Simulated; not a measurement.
## Geometry relaxation, with input and output: TiC$_{63}$ (part 1 of 5)

- system: TiC$_{63}$ (defect cell, 64 atoms in the cell)
- method: DFT PBE, scalar-relativistic, plane waves, PAW, spin-polarised

The structure derives from an entry of the Crystallography Open Database.

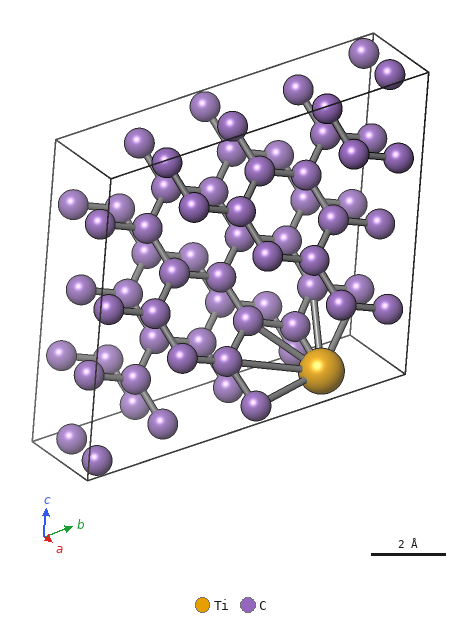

Figure 1. The starting structure (ball-and-stick view of the cell of the calculation, seen slightly off an axis). An atom can appear more than once, as a periodic image.

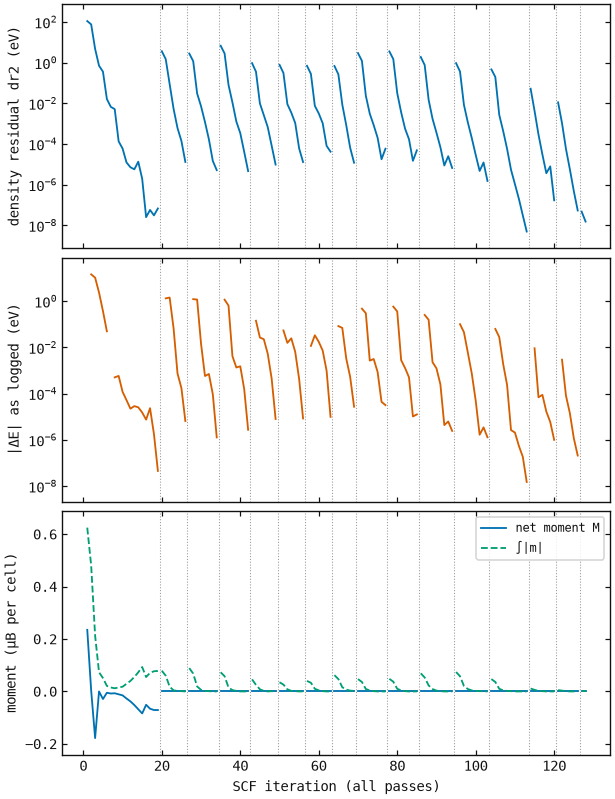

Figure 2. Convergence of the self-consistent field: density residual dr2, size of the energy change and magnetic moment against the SCF iteration. The dotted lines part the SCF passes of the relaxation: geometry steps, rejected trials and re-solves on a re-selected basis. The 16 passes take 2 to 19 iterations each, 128 in all. The net moment goes from 0.2 to 0.0 μB per cell, and ∫|m| falls to zero.

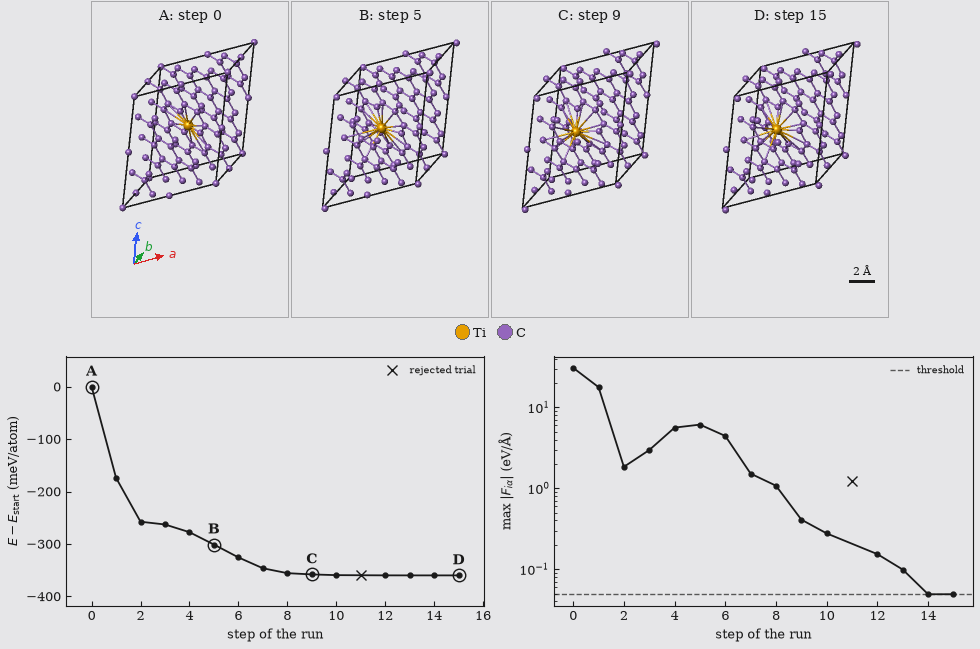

Figure 3. Frames of the relaxation (ball-and-stick view of the cell of the calculation (origin shifted), seen slightly off an axis) above the curves, on which the letters mark them (the first geometry is step 0 here and step 1 in the log).

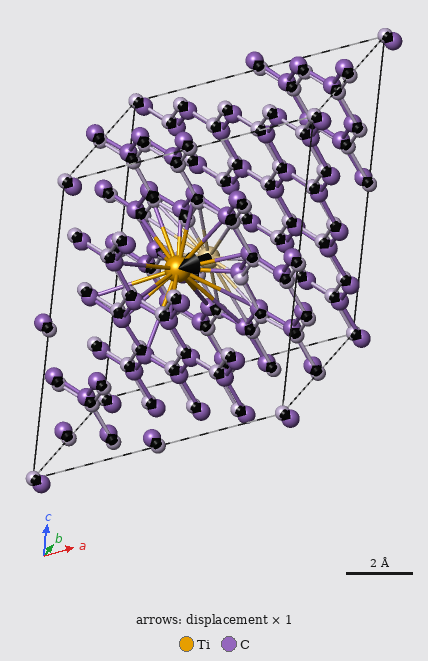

Figure 4. Start (faint) and end (solid) with the displacements as black arrows, at true length (ball-and-stick view of the cell of the calculation (origin shifted), seen slightly off an axis). Ti1 moves most: 1.24 Å. By element the largest moves are Ti 1.24 Å, C 0.48 Å. The cell doesn't change. Distances before and after: Ti1–C57 4.195 → 2.983 Å, Ti1–C5 3.544 → 2.427 Å, Ti1–C17 3.944 → 2.842 Å, Ti1–C40 3.397 → 2.358 Å. New near contacts form: Ti1–C40 (3.40 → 2.36 Å), Ti1–C5 (3.54 → 2.43 Å). Among the angles that change: Ti1–C41–C10 178.1° → 150.7°, Ti1–C53–C22 121.1° → 99.7°, Ti1–C56–C21 118.9° → 99.8°. The energy falls by 360 meV per atom in 15 geometry steps. Largest force component: 31 eV/Å at the start, 0.049 eV/Å at the end. The line search rejected the trial step at point 11 (counted from 0) and went back. (Atoms are counted from 1 in the order of the input.)

The input that produced these results follows, with the program's output.

### The input
```yaml
crystal:
  lattice:
    - [0.0, -4.254, -6.696]
    - [-4.912, 4.254, -6.696]
    - [4.912, 4.254, -6.696]
  atoms:
    - { symbol: Ti, position: [0.6645776143, 0.7912607806, 0.0404355211], spin: 0.5 }
    - { symbol: C, position: [0.4166415265, 0.7879898008, 0.28805411] }
    - { symbol: C, position: [0.166665, 0.791668, 0.541668] }
    - { symbol: C, position: [0.9070972013, 0.7967002633, 0.7886101865] }
    - { symbol: C, position: [0.416664, 0.541667, 0.041668] }
    - { symbol: C, position: [0.166664, 0.541667, 0.291668] }
    - { symbol: C, position: [0.916664, 0.541667, 0.541668] }
    - { symbol: C, position: [0.666664, 0.541667, 0.791668] }
    - { symbol: C, position: [0.166665, 0.291668, 0.041668] }
    - { symbol: C, position: [0.916665, 0.291668, 0.291668] }
    - { symbol: C, position: [0.666665, 0.291668, 0.541668] }
    - { symbol: C, position: [0.416665, 0.291668, 0.791668] }
    - { symbol: C, position: [0.916665, 0.041668, 0.041668] }
    - { symbol: C, position: [0.666665, 0.041668, 0.291668] }
    - { symbol: C, position: [0.416665, 0.041668, 0.541668] }
    - { symbol: C, position: [0.166665, 0.041668, 0.791668] }
    - { symbol: C, position: [0.166665, 0.791668, 0.041668] }
    - { symbol: C, position: [0.916665, 0.791668, 0.291668] }
    - { symbol: C, position: [0.666665, 0.791668, 0.541668] }
    - { symbol: C, position: [0.416665, 0.791668, 0.791668] }
    - { symbol: C, position: [0.9154324683, 0.5416863215, 0.0454315464] }
    - { symbol: C, position: [0.6625481081, 0.5427793422, 0.2946437805] }
    - { symbol: C, position: [0.416664, 0.541667, 0.541668] }
    - { symbol: C, position: [0.166664, 0.541667, 0.791668] }
    - { symbol: C, position: [0.666665, 0.291668, 0.041668] }
    - { symbol: C, position: [0.416665, 0.291668, 0.291668] }
    - { symbol: C, position: [0.166665, 0.291668, 0.541668] }
    - { symbol: C, position: [0.916665, 0.291668, 0.791668] }
    - { symbol: C, position: [0.4071823485, 0.0500155032, 0.0437091263] }
    - { symbol: C, position: [0.166665, 0.041668, 0.291668] }
    - { symbol: C, position: [0.916665, 0.041668, 0.541668] }
    - { symbol: C, position: [0.6685772423, 0.0393284025, 0.7929474081] }
    - { symbol: C, position: [0.334888128, 0.9541563771, 0.2102913086] }
    - { symbol: C, position: [0.083334, 0.958332, 0.458333] }
    - { symbol: C, position: [0.8353501948, 0.9547534651, 0.7106194418] }
    - { symbol: C, position: [0.5870604802, 0.9528734468, 0.9554910936], spin: 0.5 }
    - { symbol: C, position: [0.083335, 0.708332, 0.208332] }
    - { symbol: C, position: [0.833334, 0.708332, 0.458333] }
    - { symbol: C, position: [0.583335, 0.708332, 0.708332] }
    - { symbol: C, position: [0.333335, 0.708332, 0.958332] }
    - { symbol: C, position: [0.8362692435, 0.4518195032, 0.2144514505] }
    - { symbol: C, position: [0.583334, 0.458332, 0.458333] }
    - { symbol: C, position: [0.333335, 0.458332, 0.708332] }
    - { symbol: C, position: [0.083335, 0.458332, 0.958332] }
    - { symbol: C, position: [0.583335, 0.208332, 0.208332] }
    - { symbol: C, position: [0.333334, 0.208332, 0.458333] }
    - { symbol: C, position: [0.083335, 0.208332, 0.708332] }
    - { symbol: C, position: [0.833335, 0.208332, 0.958332] }
    - { symbol: C, position: [0.833335, 0.958332, 0.208332] }
    - { symbol: C, position: [0.583334, 0.958332, 0.458333] }
    - { symbol: C, position: [0.333335, 0.958332, 0.708332] }
    - { symbol: C, position: [0.083335, 0.958332, 0.958332] }
    - { symbol: C, position: [0.581833079, 0.7111104405, 0.2056187381], spin: 0.5 }
    - { symbol: C, position: [0.333334, 0.708332, 0.458333] }
    - { symbol: C, position: [0.083335, 0.708332, 0.708332] }
    - { symbol: C, position: [0.8262930467, 0.7138183553, 0.9576219181], spin: 0.5 }
    - { symbol: C, position: [0.333335, 0.458332, 0.208332] }
    - { symbol: C, position: [0.083334, 0.458332, 0.458333] }
    - { symbol: C, position: [0.833335, 0.458332, 0.708332] }
    - { symbol: C, position: [0.583335, 0.458332, 0.958332] }
    - { symbol: C, position: [0.083335, 0.208332, 0.208332] }
    - { symbol: C, position: [0.833334, 0.208332, 0.458333] }
    - { symbol: C, position: [0.583335, 0.208332, 0.708332] }
    - { symbol: C, position: [0.333335, 0.208332, 0.958332] }
magnetization:
  spin_polarized: true
basis:
  ecutwfc: 420
  fft_grid_basis: typed
kpoints:
  mp_grid: { grid: [2, 2, 2] }
hamiltonian:
  xc: pbe
  pseudopotentials: { kind: paw }
scf:
  occupations: { method: gaussian, width: 0.05 }
output:
  forces: true
  stress: false
  eigenvalues: false
  bader: false
  write_density: false
  volumetric_format: npy
  populations: true
relax:
  adjacent_minimum: "off"
  max_steps: 30
  f_tol: 0.05
```

Launched with:
```bash
dft run input.yaml --threads 4 --pin off --max-ram 10240MiB --backend cpu --events-out ev --progress --plain --runs-dir out
```

### The program's output
```
settings of this run that can trade accuracy for cost: output.eigenvalues: false. Do not mix this run's numbers with those of runs without the same settings; the input reference describes each key
Engine: dft, aarch64-unknown-linux-gnu
Pseudopotentials: kind: paw
Pseudopotential: Ti, paw, valence charge 12, recommended cutoff 420 eV (normal), Ti.paw
Pseudopotential: C, paw, valence charge 4, recommended cutoff 420 eV (normal), C.paw
Functional definition: PBE
  parameter kappa = 0.804
  parameter beta = 0.06672455060314922
  exchange = pbe_x(kappa = kappa, mu = beta*pi^2/3)
  correlation = pbe_c(beta = beta)
Crystal: 64 atoms, lattice volume = 559.669 Å³
Basis set: ecut = 420 eV, 10989 PW (Γ), exchange–correlation on 108×128×128 points (8 copies of the dense FFT grid, shifted against one another)
Bands: 197, of which v1, the nominal top of the filled ones, is band 132 counted from 1 (131 counted from 0)
Symmetry: 1 space group operations
Space group: P1 (ITA 1), of the structure as read, at distance tolerance 8.2e-5 Å
Magnetic group: BNS 1.1 (UNI 1), of the structure as read, at distance tolerance 8.2e-5 Å
k-points: 8
Non-local potential: Ti, projectors of the file, l = 0: 3, l = 1: 2, l = 2: 3, l = 3: 1
Non-local potential: C, projectors of the file, l = 0: 2, l = 1: 2, l = 2: 1
PAW form: soft (Blöchl's): semilocal exchange-correlation on the pseudo side does not see the compensation charge
PAW one-centre angular grid: Ti, 590 points (default); XC on 64 Gauss nodes
PAW one-centre angular grid: C, 110 points (default); XC on 64 Gauss nodes
Initial density: superposition of atomic densities (chi_scale 0.1, normalization cell, long waves kept (reshape's long-wave potential 0.27 eV rms))
Starting moments: Σ|m| = 2 μB on 4 of 64 sites
Initial wavefunctions: pseudopotential atomic-orbital guess
Functional: x = pbe(κ = 0.804, μ = 0.2195149727645171), c = pbe(β = 0.06672455060314922)
SCF iter   1: F=—  HF=-18252.669677 eV  |F-HF|=—  |Δ(HF+E_count)|=         —  Δρ=7.28e-2 (↑6.87e-2 ↓7.28e-2)  dr2=1.10e2  dr2_m=2.35e-1  M=0.235 μB ∫|m|=0.625 μB  β_m=0.30  ethr=3.10e-3  ⟨swp⟩=5.2  Hψ=13187  notcnv=0  defer=615
Mixer restart at iter 1: flushing history
preconditioner: auto → Kerker (q_TF=auto, 2.407 Å⁻¹)  [metal: Δε(μ)=0.047 eV  Ē_g=15.925 eV  σ=0.050 eV  W_gap=0.42  n_scr=132 (ndim 8)  ℏωp=25.1 eV  f_vac=0.000  D(μ)=4.83/eV (n_scr^D=14)]
spin=Collinear: Kerker preconditioning applied to the charge; magnetization (m = ρ↑ − ρ↓) channel mixes plain (no charge-response kernel on spin).
SCF iter   2: F=—  HF=-18267.094834 eV  |F-HF|=—  |Δ(HF+E_count)|=    1.44e1  Δρ=5.60e-2 (↑5.13e-2 ↓5.60e-2)  dr2=7.54e1  dr2_m=1.79e-1  M=0.003 μB ∫|m|=0.480 μB  β_m=0.65  ethr=3.10e-3  ⟨swp⟩=2.2  Hψ=5853  notcnv=0  defer=933
preconditioner: auto → Resta (q_TF=auto, 2.407 Å⁻¹)  ε∞=3.5  [insulator: Δε(μ)=0.174 eV  Ē_g=15.846 eV  σ=0.050 eV  W_gap=0.98  n_scr=132 (ndim 8)  ℏωp=25.1 eV  f_vac=0.000  D(μ)=0.23/eV (n_scr^D=0)  ε∞_Penn≈3.5]
spin=Collinear: Resta preconditioning applied to the charge; magnetization (m = ρ↑ − ρ↓) channel mixes plain (no charge-response kernel on spin).
SCF iter   3: F=—  HF=-18277.452170 eV  |F-HF|=—  |Δ(HF+E_count)|=    1.04e1  Δρ=1.52e-2 (↑1.46e-2 ↓1.52e-2)  dr2=4.74e0  dr2_m=7.73e-3  M=-0.178 μB ∫|m|=0.213 μB  β_m=0.64  ethr=3.10e-3  ⟨swp⟩=5.6  Hψ=8571  notcnv=0  defer=931
SCF iter   4: F=—  HF=-18279.797483 eV  |F-HF|=—  |Δ(HF+E_count)|=    2.35e0  Δρ=4.98e-3 (↑4.98e-3 ↓4.96e-3)  dr2=7.04e-1  dr2_m=4.04e-3  M=-0.000 μB ∫|m|=0.073 μB  β_m=0.75  ethr=1.80e-3  ⟨swp⟩=2.1  Hψ=5839  notcnv=0  defer=949
SCF iter   5: F=—  HF=-18280.169596 eV  |F-HF|=—  |Δ(HF+E_count)|=   3.72e-1  Δρ=3.15e-3 (↑3.15e-3 ↓3.06e-3)  dr2=3.59e-1  dr2_m=5.69e-5  M=-0.029 μB ∫|m|=0.051 μB  β_m=0.74  ethr=2.67e-4  ⟨swp⟩=2.5  Hψ=5812  notcnv=0  defer=948
SCF iter   6: F=—  HF=-18280.219103 eV  |F-HF|=—  |Δ(HF+E_count)|=   4.95e-2  Δρ=7.54e-4 (↑7.54e-4 ↓7.52e-4)  dr2=1.62e-2  dr2_m=1.36e-5  M=-0.005 μB ∫|m|=0.021 μB  β_m=0.86  ethr=1.36e-4  ⟨swp⟩=2.8  Hψ=5388  notcnv=0  defer=948
SCF iter   7: F=—  HF=-18280.228705 eV  |F-HF|=—  |Δ(HF+E_count)|=         —  Δρ=4.34e-4 (↑4.34e-4 ↓4.22e-4)  dr2=6.70e-3  dr2_m=4.96e-6  M=-0.008 μB ∫|m|=0.015 μB  β_m=0.86  ethr=6.13e-6  ⟨swp⟩=2.5  Hψ=5788  notcnv=0  defer=937
Mixer restart at iter 7: flushing history
SCF iter   8: F=—  HF=-18280.229210 eV  |F-HF|=—  |Δ(HF+E_count)|=   5.05e-4  Δρ=3.60e-4 (↑3.56e-4 ↓3.60e-4)  dr2=5.16e-3  dr2_m=8.30e-7  M=-0.007 μB ∫|m|=0.012 μB  β_m=0.68  ethr=2.54e-6  ⟨swp⟩=2.0  Hψ=5249  notcnv=0  defer=937
SCF iter   9: F=—  HF=-18280.228627 eV  |F-HF|=—  |Δ(HF+E_count)|=   5.83e-4  Δρ=7.87e-5 (↑7.87e-5 ↓6.66e-5)  dr2=1.34e-4  dr2_m=6.20e-6  M=-0.011 μB ∫|m|=0.015 μB  β_m=0.81  ethr=1.95e-6  ⟨swp⟩=2.0  Hψ=5241  notcnv=0  defer=937
SCF iter  10: F=—  HF=-18280.228748 eV  |F-HF|=—  |Δ(HF+E_count)|=   1.20e-4  Δρ=7.08e-5 (↑4.21e-5 ↓7.08e-5)  dr2=6.00e-5  dr2_m=1.00e-5  M=-0.015 μB ∫|m|=0.018 μB  β_m=0.91  ethr=5.08e-8  ⟨swp⟩=2.0  Hψ=5241  notcnv=0  defer=937
SCF iter  11: F=—  HF=-18280.228800 eV  |F-HF|=—  |Δ(HF+E_count)|=   5.25e-5  Δρ=9.35e-5 (↑9.35e-5 ↓6.49e-5)  dr2=1.24e-5  dr2_m=3.17e-5  M=-0.027 μB ∫|m|=0.029 μB  β_m=0.95  ethr=2.27e-8  ⟨swp⟩=2.5  Hψ=5280  notcnv=0  defer=937
SCF iter  12: F=—  HF=-18280.228823 eV  |F-HF|=—  |Δ(HF+E_count)|=   2.24e-5  Δρ=1.05e-4 (↑1.05e-4 ↓8.57e-5)  dr2=7.18e-6  dr2_m=4.64e-5  M=-0.038 μB ∫|m|=0.040 μB  β_m=0.40  ethr=4.70e-9  ⟨swp⟩=2.5  Hψ=5297  notcnv=0  defer=937
SCF iter  13: F=-18280.228849 eV  HF=-18280.228851 eV  |F-HF|=2.08e-6  |Δ(HF+E_count)|=   2.88e-5  Δρ=9.81e-5 (↑9.81e-5 ↓7.94e-5)  dr2=5.70e-6  dr2_m=4.00e-5  M=-0.052 μB ∫|m|=0.055 μB  β_m=0.56  ethr=2.72e-9  ⟨swp⟩=3.0  Hψ=5812  notcnv=0  defer=937
SCF iter  14: F=-18280.228870 eV  HF=-18280.228877 eV  |F-HF|=6.50e-6  |Δ(HF+E_count)|=   2.56e-5  Δρ=4.20e-5 (↑4.20e-5 ↓1.19e-5)  dr2=1.35e-5  dr2_m=2.51e-6  M=-0.068 μB ∫|m|=0.073 μB  β_m=0.85  ethr=2.16e-9  ⟨swp⟩=3.6  Hψ=7392  notcnv=0  defer=937
SCF iter  15: F=-18280.228843 eV  HF=-18280.228862 eV  |F-HF|=1.90e-5  |Δ(HF+E_count)|=   1.52e-5  Δρ=2.09e-4 (↑1.94e-4 ↓2.09e-4)  dr2=1.94e-6  dr2_m=2.08e-4  M=-0.084 μB ∫|m|=0.093 μB  β_m=0.92  ethr=2.16e-9  ⟨swp⟩=4.1  Hψ=7457  notcnv=0  defer=937  recentre
SCF iter  16: F=-18280.228851 eV  HF=-18280.228854 eV  |F-HF|=3.21e-6  |Δ(HF+E_count)|=   7.52e-6  Δρ=9.70e-5 (↑9.65e-5 ↓9.70e-5)  dr2=2.53e-8  dr2_m=4.80e-5  M=-0.051 μB ∫|m|=0.055 μB  β_m=0.92  ethr=7.36e-10  ⟨swp⟩=4.9  Hψ=8966  notcnv=0  defer=937  recentre
SCF iter  17: F=-18280.228877 eV  HF=-18280.228878 eV  |F-HF|=3.83e-7  |Δ(HF+E_count)|=   2.35e-5  Δρ=3.63e-5 (↑3.63e-5 ↓3.49e-5)  dr2=5.73e-8  dr2_m=6.50e-6  M=-0.066 μB ∫|m|=0.071 μB  β_m=0.90  ethr=9.58e-12  ⟨swp⟩=5.7  Hψ=10482  notcnv=0  defer=937
SCF iter  18: F=-18280.228879 eV  HF=-18280.228880 eV  |F-HF|=2.07e-8  |Δ(HF+E_count)|=   1.77e-6  Δρ=1.45e-6 (↑1.03e-6 ↓1.45e-6)  dr2=3.10e-8  dr2_m=4.67e-9  M=-0.071 μB ∫|m|=0.077 μB  β_m=0.85  ethr=9.58e-12  ⟨swp⟩=4.9  Hψ=8998  notcnv=0  defer=937
SCF iter  19: F=-18280.228879 eV  HF=-18280.228879 eV  |F-HF|=4.82e-8  |Δ(HF+E_count)|=   4.55e-8  Δρ=3.33e-6 (↑9.35e-7 ↓3.33e-6)  dr2=6.77e-8  dr2_m=2.16e-8  M=-0.071 μB ∫|m|=0.078 μB  ethr=9.58e-12  ⟨swp⟩=1.0  Hψ=9436  notcnv=0
at 2 of the mixer's solves, the last at iteration 13, it left a direction of its history that read negative out of its fit and stepped the other way along it
SCF 1 converged in 19 iterations: F = -18280.228879 eV  dr2 = 6.77e-8
  greatest PAW one-centre occupation: 1.012 electrons in one spin orbital (limit 2), on the Ti atom at site 0 (counted from 0), in its partial waves of l = 1
relax step   1: F+E_penalty+E_count = -18280.22887942 eV  Δ(F+E_penalty+E_count) = +0.000e0 eV  max|allowed force component| = 3.077e1 eV/Å  Δτ_max = 0.0000 Å  (19 SCF iters, dr2 threshold 6.25e-5 eV, accepted)
Initial density: handed on by an earlier stage of this run
Starting moments: Σ|m| = 2 μB on 4 of 64 sites; this step starts from the density that it was given
Initial wavefunctions: those handed on with the density
iter 1 solved again at ethr=1.35e-3 eV; its pass at ethr=3.10e-3 eV (dr2=3.57e0 eV) is discarded
```

Run time: the run behind this (64 atoms in its input) needed 12 min on 4 threads of Arm Neoverse V1, with a peak memory of 3.3 GiB. The host was shared, so the time is rough. The program was a development build.
